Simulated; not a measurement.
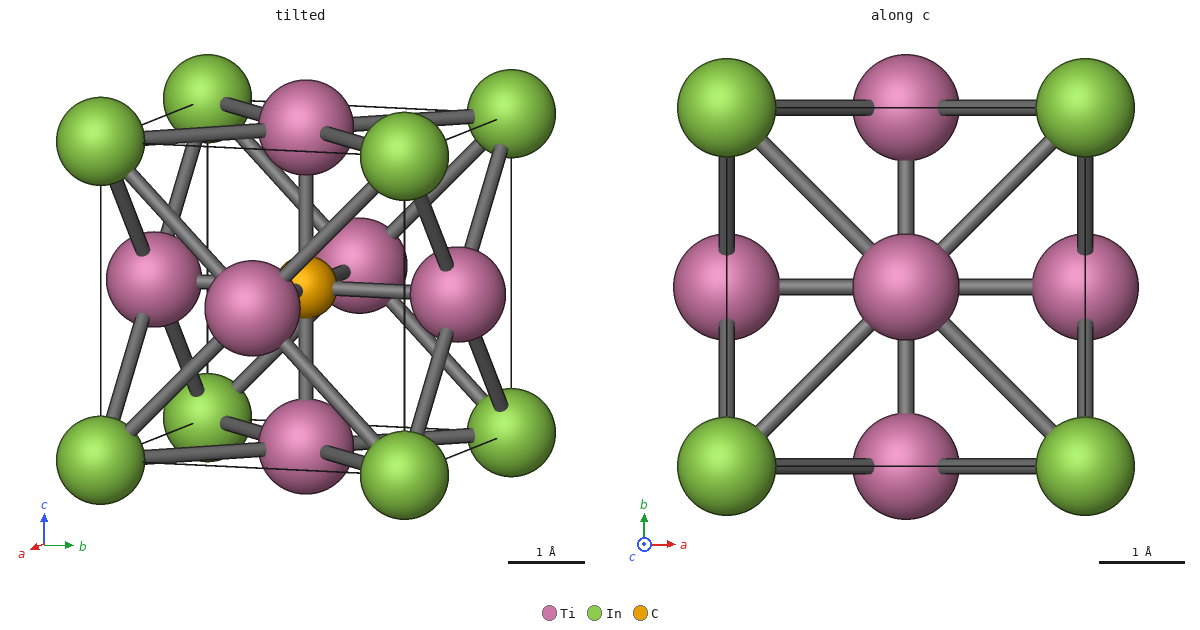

This ball-and-stick model is shown slightly off an axis and along the c axis. The conventional unit cell is drawn as a box.

Ti₃InC, cubic antiperovskite, space group Pm-3m (No. 221), a = 4.246 Å, b = 4.246 Å, c = 4.246 Å, α = 90.00°, β = 90.00°, γ = 90.00°. The initial geometry was a structure listed in the Materials Project. Earlier steps of the study may have refined or changed the cell and positions. It was run through an electronic-structure code as a DFT input.

This one geometry was computed with an electronic-structure code (DFT, plane waves, PAW) at four levels of theory: PBE, PBE with spin-orbit coupling, r2SCAN and LDA.

Which level gives the highest pressure at this volume, and what does that say about its equilibrium volume?

Highest: PBE (0.0 GPa) and PBE with spin-orbit coupling (0.0 GPa), which points to the largest equilibrium volume. Lowest, with the smallest volume: LDA (-9.2 GPa). Levels within 0.5 GPa of each other can't be told apart.

How does the band gap change with the level of theory?

All levels give a metal.

Collect the results in a table.

| level | cutoff (eV) | k-mesh of the run's cell | gap (eV) | pressure (GPa) |
| --- | --- | --- | --- | --- |
| PBE | 420 | 8×8×8 | metal | 0.0 |
| PBE with spin-orbit coupling | 420 | 8×8×8 | metal | 0.0 |
| r2SCAN | 500 | 8×8×8 | metal | -1.6 |
| LDA | 420 | 8×8×8 | metal | -9.2 |

Gaps are taken on the k-mesh, the band path or extra points of each run.

Wall-clock times with 5 atoms in the input: LDA single point, 65 s; PBE single point with spin-orbit coupling, 67 s; PBE single point, 69 s; r2SCAN single point, 77 s. They ran on one thread (processor not recorded). This isn't a like-for-like benchmark. The program was a development build.
